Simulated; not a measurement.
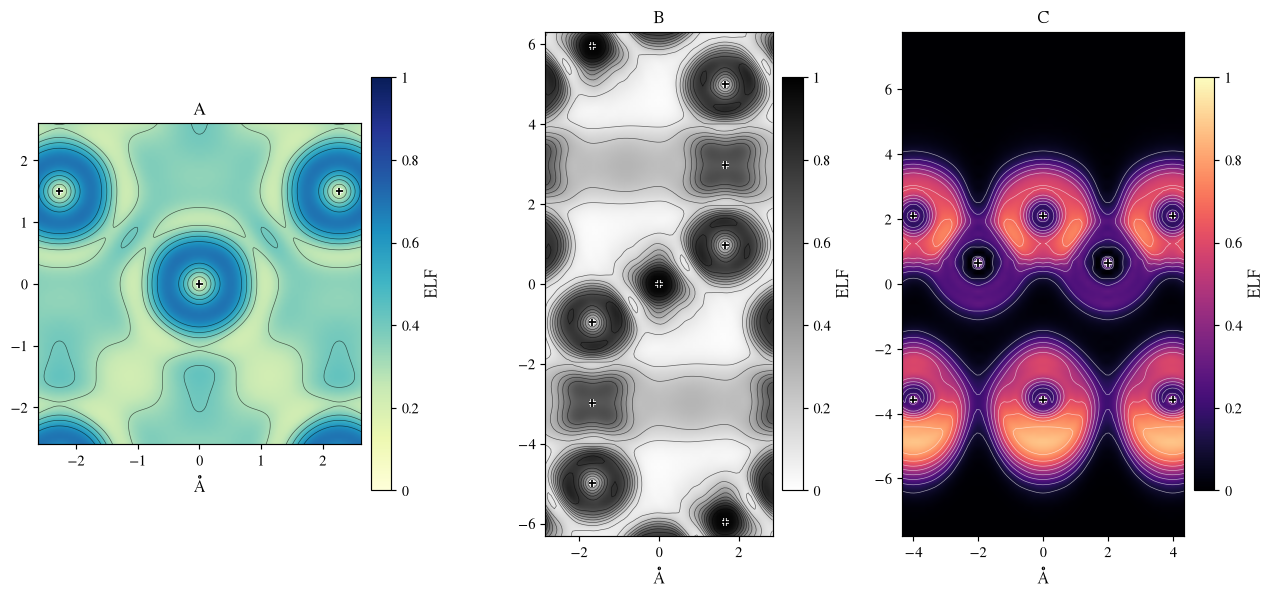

The electron localisation function of 3 systems, each on a plane through atoms (crosses mark nuclei in the plane).

Level of theory: DFT PBEsol, scalar-relativistic, plane waves, PAW.

System 1: Os, the (110) plane of the conventional cell. Space group P6₃/mmc; changed on purpose from its base cell (strain -0.050 along x and y, +0.050 along z, atoms carried along); computed pressure about 27 GPa in this cell; computed without spin polarisation.

System 2: GaAs (slab), the (100) plane of the calculation cell, a cut from vacuum to vacuum. Relaxed with some atoms held in place (force components of up to 0.5 eV/Å remain on those).

```xyz
6
Lattice="4.0010 0.0000 0.0000 0.0000 4.0010 0.0000 0.0000 0.0000 24.0728" Properties=species:S:1:pos:R:3 pbc="T T T"
As    0.0000    2.0005    8.4999
Ga    2.0005    2.0005    9.9146
As    2.0005    0.0000   11.3292
Ga    0.0000    0.0000   12.7124
As    0.0000    2.0005   14.1652
Ga    2.0005    2.0005   15.6346
```

System 3: CoPtO₂, the (11̄0) plane of the calculation cell. Space group R-3m; a structure from a database of computed crystals, not necessarily the ambient phase; changed on purpose from its base cell (volume × 1.06, shape and atoms relaxed); computed pressure about −13 GPa in this cell; computed without spin polarisation.

Which map belongs to which system?

Answer. Panel A is system 1, Os: the plane holds Os. Os–Os (2.72 Å): the ELF is about 0.40 at the midpoint. Panel B is system 3, CoPtO₂: the plane holds Co, Pt and O. Co–O (1.92 Å): the ELF peaks at about 0.85 in the valence shell of O, 0.6 Å from its nucleus, and is about 0.20 at the midpoint; no localised pair shows between them. Panel C is system 2, GaAs: the plane holds As and Ga. Ga–As (2.47 Å): the ELF peaks at about 0.75 between the atoms.

Wall time of the runs: PBEsol single point (2 atoms), 7.3 s on one thread of Intel Xeon Platinum 8259CL (Skylake/Cascade Lake); PBEsol relaxation (6 atoms), 43 s on 2 threads of AMD EPYC 7R43 (Zen 3); PBEsol fixed-volume relaxation (16 atoms), 1.7 min on 4 threads of Intel Xeon 6975P-C (Granite Rapids). Launch command of the longest: `dft run input.yaml --threads 4 --pin off --max-ram 10240MiB --backend cpu --events-out ev --progress --plain --runs-dir out`. Each time covers all that its run computed. The hosts were shared, and the program was a development build.
